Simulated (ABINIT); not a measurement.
# LiH: geometry relaxation

LiH (Fm-3m, 2 atoms in the cell), computed with Kohn-Sham DFT of a periodic cell, BLYP with D4, PseudoDojo NC SR PBE v0.4.1 standard, no spin polarisation (ABINIT 10.8.3).

The structure derives from an entry of the Crystallography Open Database. The geometry was changed: volume scaled by 0.96.

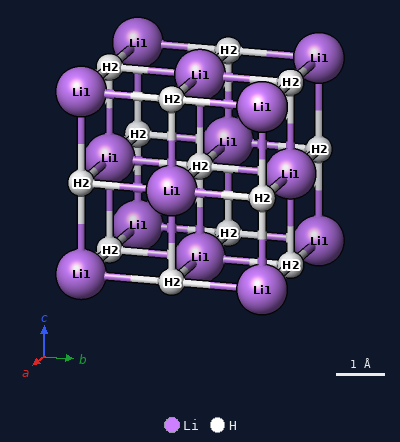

Fig. 1: The structure as given in the input (ball-and-stick view of the cell 4 times as large as that of the calculation, set on its symmetry axes, seen slightly off an axis; atoms are numbered from 1 in the order of the input). Near neighbours in the crystal (not all of them lie inside the picture): Li has 6 H at 2.01 Å; H has 6 Li at 2.01 Å.

### Input file
```python
import json, os
import numpy as np
from ase.optimize import BFGS
from ase.filters import FrechetCellFilter
from ase.units import GPa
from ase.calculators.mixing import SumCalculator
from dftd4.ase import DFTD4
from ase.calculators.abinit import Abinit, AbinitProfile
from ase.io import read

atoms = read('LiH.cif')

profile = AbinitProfile(command='abinit', pp_paths=[os.path.abspath('pseudos')])
params = dict(
    pps='upf', xc='PBE',
    chksymtnons=0,
    tolsym=1e-05,
    ecut=1006.8213,
    kptopt=1,
    ngkpt=[11, 11, 11],
    nshiftk=1,
    shiftk=[0.0, 0.0, 0.0],
    ixc=-106131,
    nband=6,
    occopt=7,
    tsmear=0.01,
    nstep=100,
    tolvrs=1e-10,
    prtwf=0,
    prtden=0,
    ecutsm=0.5,
)

atoms.calc = SumCalculator([Abinit(profile=profile, directory='run', **params), DFTD4(method='blyp')])
opt = BFGS(FrechetCellFilter(atoms), trajectory='opt.traj')
converged = opt.run(fmax=0.02, steps=30)
print('converged', converged)
print('cell (A)', np.round(atoms.cell[:], 5).tolist())
energy = atoms.get_potential_energy()
forces = atoms.get_forces()
stress = atoms.get_stress()
print(f'energy {energy:.6f} eV')
print('forces (eV/A)')
print(np.round(forces, 5))
print('stress (GPa, Voigt, tension positive)', np.round(stress / GPa, 4))
json.dump(dict(energy=energy, forces=forces.tolist(), stress=stress.tolist(), cell=atoms.cell.tolist(), frac=atoms.get_scaled_positions(wrap=False).tolist()), open('results.json', 'w'))
```

### File LiH.cif
```
data_LiH
_cell_length_a 2.84147038
_cell_length_b 2.84147038
_cell_length_c 2.84147038
_cell_angle_alpha 60.00000000
_cell_angle_beta 60.00000000
_cell_angle_gamma 60.00000000
_space_group_name_H-M_alt 'P1'
_space_group_name_Hall 'P 1'
_space_group_IT_number 1
loop_
_space_group_symop_operation_xyz
'x,y,z'
loop_
_atom_site_label
_atom_site_type_symbol
_atom_site_symmetry_multiplicity
_atom_site_Wyckoff_symbol
_atom_site_fract_x
_atom_site_fract_y
_atom_site_fract_z
_atom_site_occupancy
Li1 Li 1 a 0.0000000000 0.0000000000 0.0000000000 1
H1 H 1 a 0.5000000000 0.5000000000 0.5000000000 1
```

### File abinit.in
```
chksymtnons 0
ecut 1006.8213 eV
ecutsm 0.5
ixc -106131
kptopt 1
natom 2
nband 6
ngkpt
11 11 11
nshiftk 1
nsppol 1
nstep 100
occopt 7
prtden 0
prtwf 0
shiftk
0.0 0.0 0.0
tolsym 1e-05
tolvrs 1e-10
tsmear 0.01 eV
#Definition of the unit cell
acell
1.00000000000000 1.00000000000000 1.00000000000000 Angstrom
rprim
2.78169156447968 0.00000784269379 0.00000554562196
1.39085257421189 2.40901163898541 0.00000554562197
1.39085257421189 0.80300910812433 2.27123610597118
chkprim 0 # Allow non-primitive cells
#Definition of the atom types
ntypat 2
znucl 1 3
#Enumerate different atomic species
typat
 2 1
pseudos "./pseudos/01_H.upf,
./pseudos/03_Li.upf"
#Definition of the atoms
xcart
0.00000000000000 0.00000000000000 0.00000000000000
5.25664805838448 3.03492717154343 2.14601758340565
chkexit 1 # abinit.exit file in the running directory terminates after the current SCF
```

Launched with:
```bash
python run.py
```

### The program's output
```
Step          Energy          fmax
BFGS:    0     -213.011214        0.102958
BFGS:    1     -213.011661        0.099397
BFGS:    2     -213.017674        0.002934
converged True
cell (A) [[2.78169, 1e-05, 1e-05], [1.39085, 2.40901, 1e-05], [1.39085, 0.80301, 2.27124]]
energy -213.017674 eV
forces (eV/A)
[[-0. -0.  0.]
 [ 0.  0. -0.]]
stress (GPa, Voigt, tension positive) [-0.0618 -0.0615 -0.0615 -0.0001 -0.0001 -0.0002]
```

### Trajectory as extended XYZ (Å, eV, eV/Å), 3 frames, from step=0 to step=2
```
2
Lattice="2.8415 0.0000 0.0000 1.4207 2.4608 0.0000 1.4207 0.8203 2.3201" Properties=species:S:1:pos:R:3:forces:R:3 step=0 energy=-213.01121
Li    0.0000    0.0000    0.0000    0.0000   0.0000   0.0000
H     2.8415    1.6405    1.1600    0.0000   0.0000   0.0000
2
Lattice="2.8394 0.0000 0.0000 1.4197 2.4590 0.0000 1.4197 0.8197 2.3183" Properties=species:S:1:pos:R:3:forces:R:3 step=1 energy=-213.01166
Li    0.0000    0.0000    0.0000    0.0000   0.0000   0.0000
H     2.8394    1.6393    1.1592    0.0000   0.0000   0.0000
2
Lattice="2.7817 0.0000 0.0000 1.3909 2.4090 0.0000 1.3909 0.8030 2.2712" Properties=species:S:1:pos:R:3:forces:R:3 step=2 energy=-213.01767
Li    0.0000    0.0000    0.0000    0.0000   0.0000   0.0000
H     2.7817    1.6060    1.1356    0.0000   0.0000   0.0000
```

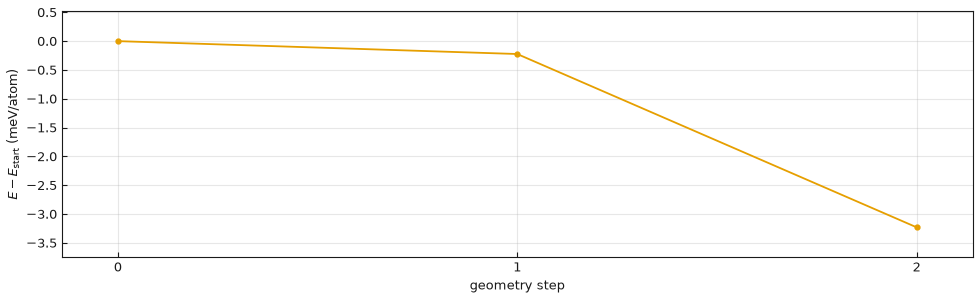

Fig. 2: Progress of the relaxation, step by step (steps are counted from 0).

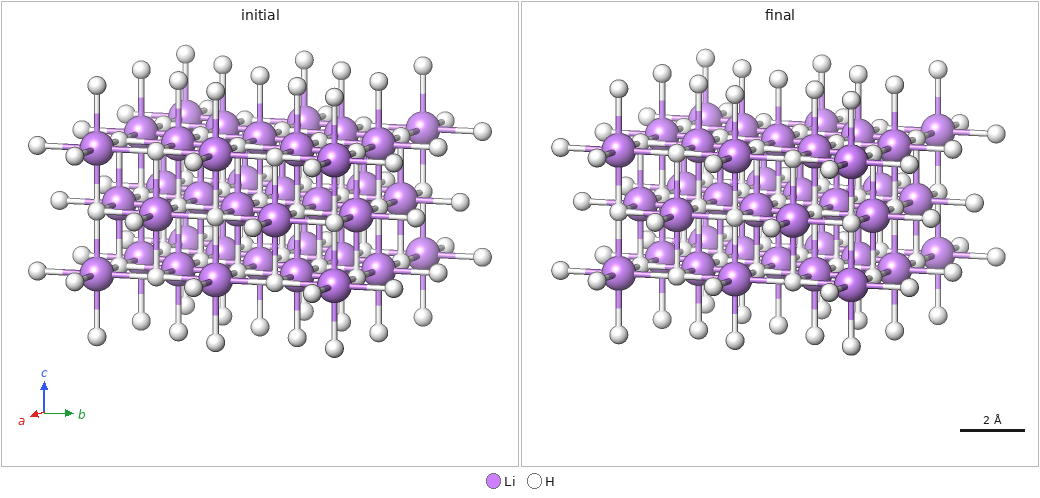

Fig. 3: Before (left) and after (right) the relaxation, at one scale (ball-and-stick view of the cell 4 times as large as that of the calculation, set on its symmetry axes, repeated 2 × 2 × 1, with bonded neighbours outside it, seen slightly off an axis). The energy falls by 3.2 meV per atom in 2 geometry steps. All forces vanish by symmetry, so only the cell relaxes. No atom moves by more than 0.005 Å relative to the cell. The volume changes by −6.2 %, with a = b = c 4.018 → 3.934 Å (−2.1 %). Among the contacts that change: Li1–H2 2.009 → 1.967 Å. The space group stays Fm-3m (No. 225). (Atoms are counted from 1 in the order of the input.)

### Key numbers

```tsv
quantity	value
outcome	converged
space group (tolerance 0.01 Å)	Fm-3m (225)
electrons treated	4
free energy	−213.0177 eV
dispersion energy	−0.2748 eV
Fermi energy	3.645 eV
gap on the k-point mesh	3.60 eV
pressure	0.06 GPa
final volume	15.22 Å³
largest force (length of the vector) at the end	under 0.001 eV/Å
final cell	a = 2.782 Å, b = 2.782 Å, c = 2.782 Å, α = 60.00°, β = 60.00°, γ = 60.00°
hardware	1 thread of Intel Xeon (Sapphire Rapids), 64 GiB of memory available, shared host
wall time	27 s
peak memory	0.09 GiB
```
